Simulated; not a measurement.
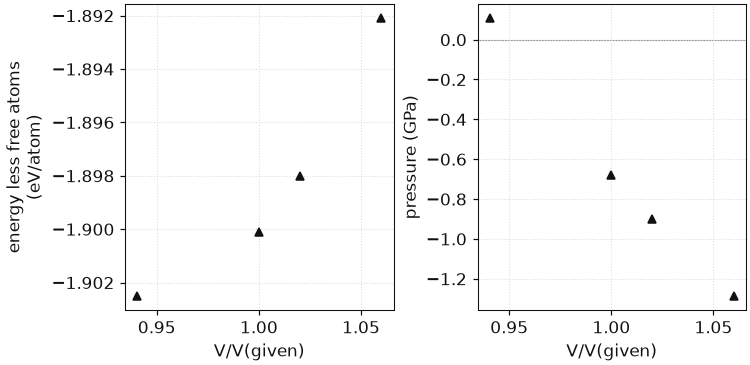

The picture above shows the energy less free atoms and pressure against V/V(given) for Li, space group P6_3/mmc (No. 194).

Cell as given: a = 3.111 Å, b = 3.111 Å, c = 5.093 Å, α = 90.00°, β = 90.00°, γ = 120.00°; 2 atoms.

Computed with an electronic-structure code: periodic Kohn-Sham DFT of a crystal at fixed atoms, scaled to the stated factor times the given cell; pressure positive in compression, energy less spherical unpolarised free atoms. Level: PBE.

| setting | value |
| --- | --- |
| method | all-electron LAPW |
| relativity | scalar |
| k mesh | 15×15×8 |
| occupations | Fermi–Dirac |
| smearing width | 0.03 eV |
| basis error target | 0.25 (meV/atom) |
| nucleus | Gaussian |

V(given) is 21.34 Å³/atom.

The point at V/V(given) 0.980 is left out of the plot. What does the calculation give there?

```json
{"V/V(given)": "0.980", "energy less free atoms (eV/atom)": "-1.9016", "pressure (GPa)": "-0.438"}
```

Limits of the calculation: the atomic fractions, and in a volume scan the shape, are frozen while scaling, which makes layered, chain and framework solids too stiff.

Time and hardware: 5 timed runs behind this (inputs of 2 atoms) took 2.3 to 3 s of wall time each (median 2.5 s), on one thread (processor not recorded). The program was a development build.
